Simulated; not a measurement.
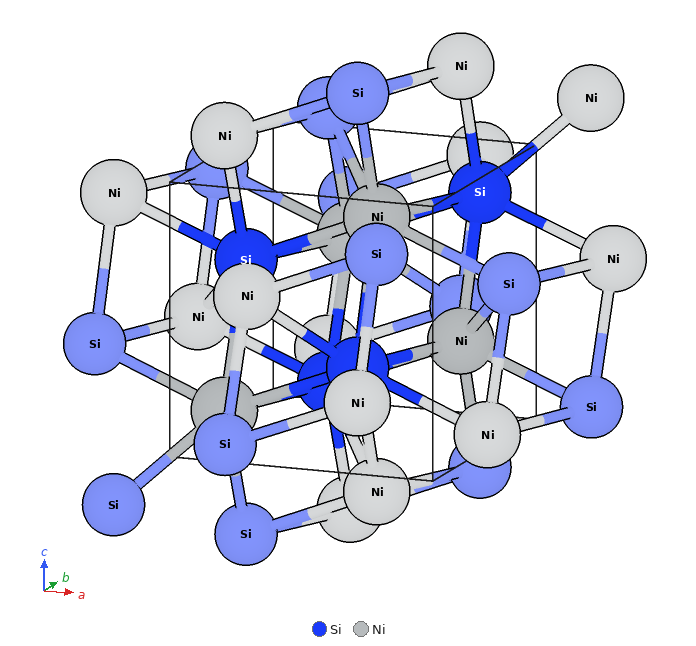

The crystal in a ball-and-stick representation, seen slightly off an axis. The simulation cell is drawn as a box. Bonds that leave the box are completed with the atoms at their other ends, in fainter colours.

```yaml
crystal:
  lattice:
    - [4.51861, 0.00000, 0.00000]
    - [0.00000, 4.51861, 0.00000]
    - [0.00000, 0.00000, 4.51861]
  atoms:
    - { symbol: Si, position: [0.84641, 0.84641, 0.84641] }
    - { symbol: Si, position: [0.65359, 0.15359, 0.34641] }
    - { symbol: Si, position: [0.34641, 0.65359, 0.15359] }
    - { symbol: Si, position: [0.15359, 0.34641, 0.65359] }
    - { symbol: Ni, position: [0.14884, 0.14884, 0.14884] }
    - { symbol: Ni, position: [0.35116, 0.85116, 0.64884] }
    - { symbol: Ni, position: [0.64884, 0.35116, 0.85116] }
    - { symbol: Ni, position: [0.85116, 0.64884, 0.35116] }
```

Electronic-structure method: DFT PBE, scalar-relativistic, plane waves, PAW. Parameters: a basis cut at 420 eV, Brillouin-zone sampling on an 8×8×8 mesh, Gaussian smearing of 0.1 eV, no spin polarisation (a spin-restricted run, not always the ground state).

Predict the Bader charges.

Si +0.30 e; Ni -0.30 e. Little charge moves, as in a metallic or covalent solid.

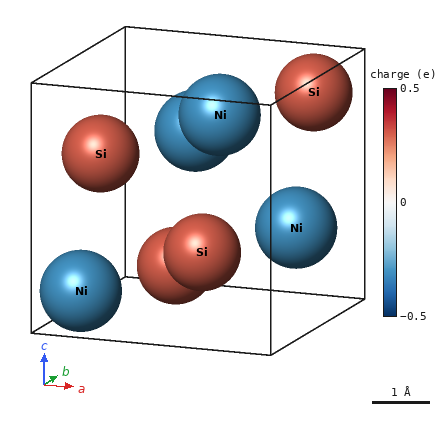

The atoms coloured by those charges.

Origin of the cell: a structure as deposited in the Crystallography Open Database. Earlier steps of the study may have refined or changed the cell and positions. It was run through an electronic-structure code as a DFT input.

Run time: the PBE single point behind this (8 atoms in its input) took 2 min on 2 threads of Arm Neoverse V1, with a peak memory of 0.68 GiB. The command was `dft run input.yaml --threads 2 --pin off --max-ram 5120MiB --backend cpu --events-out ev --progress --plain --runs-dir out`. The host was shared with other jobs. The program was a development build.
